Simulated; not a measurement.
```
CELL_PARAMETERS angstrom
4.14888 0.00000 0.00000
0.00000 4.14888 0.00000
0.00000 0.00000 4.14888
ATOMIC_POSITIONS crystal
Ti 0.00000 0.00000 0.00000
Ti 0.50000 0.50000 0.00000
Ti 0.50000 0.00000 0.50000
Ti 0.00000 0.50000 0.50000
O 0.50000 0.00000 0.00000
O 0.00000 0.50000 0.00000
O 0.00000 0.00000 0.50000
O 0.50000 0.50000 0.50000
```

Space group Fm-3m; a structure from a database of computed crystals, not necessarily the ambient phase; changed on purpose from its base cell (volume × 0.91); computed pressure about 26 GPa in this cell; computed without spin polarisation.

The calculation used DFT PBE, scalar-relativistic, plane waves, PAW.

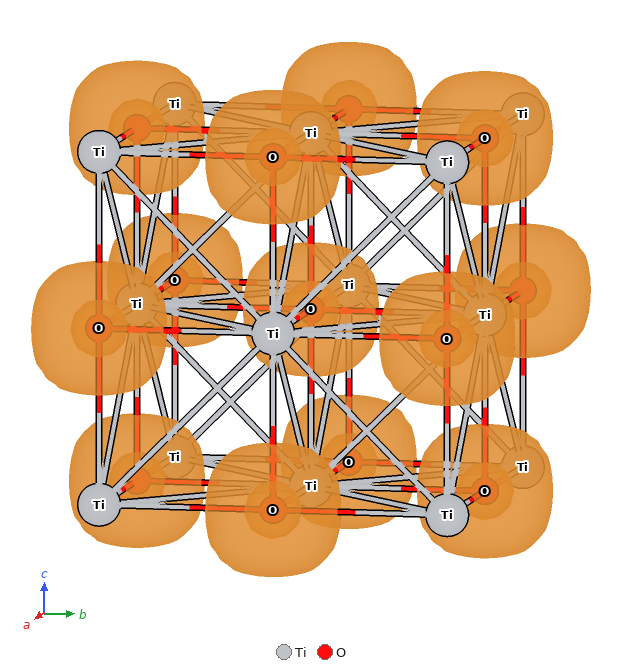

TiO. Isosurface of the ELF at 0.65 (orange), seen slightly off an axis. Only the valence region is drawn (cores and ρ < 0.01 e/Å³ removed). Sticks mark near contacts.

Core electrons are frozen (PAW), and the valence fields are smoothed inside the atomic spheres.

Q: What do the ELF domains correspond to?

A: The surface consists of four regions wrapped around O (the valence shell of each), counted in one cell of 8 atoms. Any copies at cell faces, edges or corners count once.

Values along the shortest contacts:
Ti–O (2.07 Å): the ELF peaks at about 0.80 in the valence shell of O, 0.6 Å from its nucleus, and is about 0.10 at the midpoint: no localised pair shows between them. Ti–Ti (2.93 Å): the ELF is about 0.10 at the midpoint: no shared electron pair shows on this line.

Q: Does the calculation give a band gap?

A: It has no gap at the Fermi level in this calculation; for some compounds with open d or f shells that is a failure of the functional, or of the magnetic order tried, and not a property.

Cost: the PBE single point behind this (2 atoms in its input) took 1.6 s of wall time on one thread of Intel Xeon 6975P-C (Granite Rapids), with a peak memory of 0.46 GiB. Launch command: `dft run input.yaml --threads 1 --pin off --max-ram 2560MiB --backend cpu --events-out ev --progress --plain --runs-dir out`. The host was shared with other jobs. The program was a development build.
